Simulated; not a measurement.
**Bi₂Se₃: density, localisation and related maps**

Input

```
crystal:
  lattice:
    - [4.1891650914, 4.8372311864, 10.5046281678]
    - [2.0945825457, 6.046538983, -10.5046281678]
    - [-12.5674952743, 0.0, 0.0]
  atoms:
    - { symbol: Bi, position: [0.6587575185, 0.4729939852, 0.7984181704] }
    - { symbol: Bi, position: [0.6587575185, 0.4729939852, 0.465084837] }
    - { symbol: Bi, position: [0.9920908518, 0.8063273186, 0.7984181704] }
    - { symbol: Bi, position: [0.6587575185, 0.4729939852, 0.1317515037] }
    - { symbol: Bi, position: [0.9920908518, 0.8063273186, 0.465084837] }
    - { symbol: Bi, position: [0.3254241851, 0.1396606519, 0.7984181704] }
    - { symbol: Bi, position: [0.9920908518, 0.8063273186, 0.1317515037] }
    - { symbol: Bi, position: [0.3254241851, 0.1396606519, 0.465084837] }
    - { symbol: Bi, position: [0.3254241851, 0.1396606519, 0.1317515037] }
    - { symbol: Bi, position: [0.0079091482, 0.1936726814, 0.8682484963] }
    - { symbol: Bi, position: [0.0079091482, 0.1936726814, 0.534915163] }
    - { symbol: Bi, position: [0.3412424815, 0.5270060148, 0.8682484963] }
    - { symbol: Bi, position: [0.0079091482, 0.1936726814, 0.2015818296] }
    - { symbol: Bi, position: [0.3412424815, 0.5270060148, 0.534915163] }
    - { symbol: Bi, position: [0.6745758149, 0.8603393481, 0.8682484963] }
    - { symbol: Bi, position: [0.3412424815, 0.5270060148, 0.2015818296] }
    - { symbol: Bi, position: [0.6745758149, 0.8603393481, 0.534915163] }
    - { symbol: Bi, position: [0.6745758149, 0.8603393481, 0.2015818296] }
    - { symbol: Se, position: [0.0, 1.0, 0.6666666667] }
    - { symbol: Se, position: [0.0, 1.0, 0.3333333333] }
    - { symbol: Se, position: [0.3333333333, 0.3333333333, 0.6666666667] }
    - { symbol: Se, position: [0.0, 1.0, 0.0] }
    - { symbol: Se, position: [0.3333333333, 0.3333333333, 0.3333333333] }
    - { symbol: Se, position: [0.6666666667, 0.6666666667, 0.6666666667] }
    - { symbol: Se, position: [0.3333333333, 0.3333333333, 0.0] }
    - { symbol: Se, position: [0.6666666667, 0.6666666667, 0.3333333333] }
    - { symbol: Se, position: [0.6666666667, 0.6666666667, 0.0] }
    - { symbol: Se, position: [0.3697465612, 0.7042027511, 0.7406159789] }
    - { symbol: Se, position: [0.3697465612, 0.7042027511, 0.4072826456] }
    - { symbol: Se, position: [0.7030798945, 0.0375360844, 0.7406159789] }
    - { symbol: Se, position: [0.3697465612, 0.7042027511, 0.0739493122] }
    - { symbol: Se, position: [0.7030798945, 0.0375360844, 0.4072826456] }
    - { symbol: Se, position: [0.0364132278, 0.3708694177, 0.7406159789] }
    - { symbol: Se, position: [0.7030798945, 0.0375360844, 0.0739493122] }
    - { symbol: Se, position: [0.0364132278, 0.3708694177, 0.4072826456] }
    - { symbol: Se, position: [0.0364132278, 0.3708694177, 0.0739493122] }
    - { symbol: Se, position: [0.2969201055, 0.9624639156, 0.9260506878] }
    - { symbol: Se, position: [0.2969201055, 0.9624639156, 0.5927173544] }
    - { symbol: Se, position: [0.6302534388, 0.2957972489, 0.9260506878] }
    - { symbol: Se, position: [0.2969201055, 0.9624639156, 0.2593840211] }
    - { symbol: Se, position: [0.6302534388, 0.2957972489, 0.5927173544] }
    - { symbol: Se, position: [0.9635867722, 0.6291305823, 0.9260506878] }
    - { symbol: Se, position: [0.6302534388, 0.2957972489, 0.2593840211] }
    - { symbol: Se, position: [0.9635867722, 0.6291305823, 0.5927173544] }
    - { symbol: Se, position: [0.9635867722, 0.6291305823, 0.2593840211] }
basis:
  ecutwfc: 420
  xc_grid: 2
kpoints:
  mp_grid: { grid: [2, 2, 2], shift: [0.5, 0.5, 0.5] }
hamiltonian:
  xc: pbe
scf:
  occupations: { method: gaussian, width: 0.01 }
output:
  forces: true
  stress: true
  eigenvalues: true
  write_density: true
  write_potential: true
  elf: true
  volumetric_format: npy
```

Command:

```sh
dft run input.yaml --threads 4 --pin off --max-ram 10240MiB --backend cpu --events-out ev --progress --plain --runs-dir out
```

Space group R-3m; a cell that goes back to a database of computed crystals (as listed there, or changed since), not necessarily the ambient phase.

All numbers below come from an electronic-structure code, DFT PBE, scalar-relativistic, plane waves, PAW.

In a PAW calculation such maps are meaningful between the atoms, not at the nuclei.

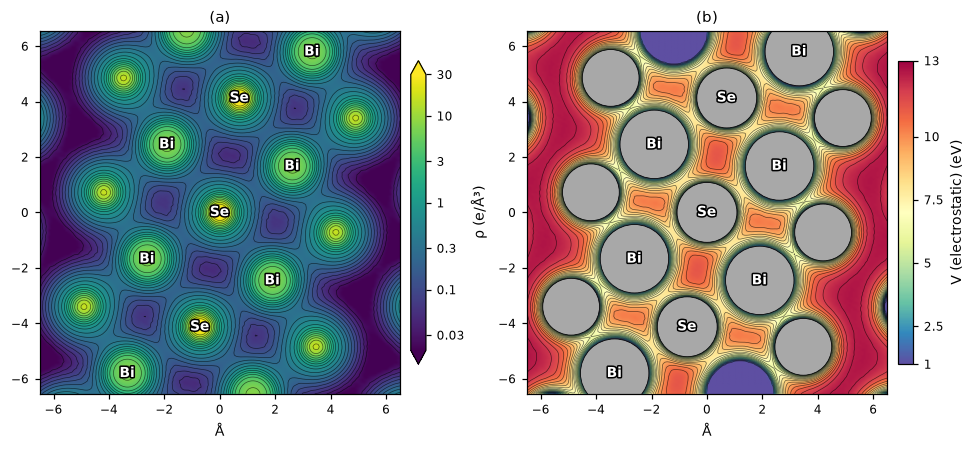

Figure 1. (a) valence charge density (pseudo); (b) electrostatic potential (local pseudopotential plus Hartree) felt by an electron on the (011̄) plane of the calculation cell. Grey discs cover the atomic cores in the potential map.

Q: What do the fields say about this system?

A: The section cuts through Bi and Se sites. Atoms just off the plane (Se, 0.3 Å away) can leave unmarked features too. Bi–Se (3.11 Å): ρ at the midpoint is about 0.21 e/Å³. Between the atoms the lowest density in this plane is 0.01 e/Å³. Outside the cores the potential energy rises away from the atoms and is highest about 2.3 Å from the nearest atoms; its zero is arbitrary.

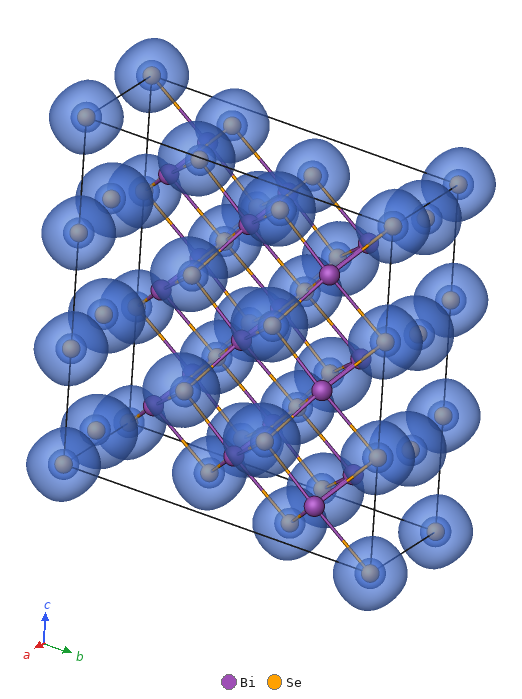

Figure 2. Isosurface of the ELF at 0.65 (blue), seen slightly off an axis. Only the valence region is drawn (cores and ρ < 0.01 e/Å³ removed). Sticks mark near contacts.

Q: Describe the localisation domains.

A: At this value the surface marks out 27 regions wrapped around Se (the valence shell of each), counted in one cell of 45 atoms. Any copies at cell faces, edges or corners count once. Along the contacts the grid gives the following. Bi–Se (2.88 Å): the ELF is about 0.45 at the midpoint and 0.35 at its lowest between the atoms. Bi–Se (3.11 Å): the ELF is about 0.30 at the midpoint.

Q: Does the calculation make it a metal, or give it a gap?

A: It is gapped, with a Kohn–Sham gap of 1.2 eV on the k-point mesh, an upper bound to the gap of this method.

Run time: a run of the PBE single point behind this (45 atoms in its input) needed 25 s of wall time on 4 threads of AMD EPYC 9R45 (Zen 5), with a peak memory of 7.7 GiB. The host was shared, and the program was a development build.
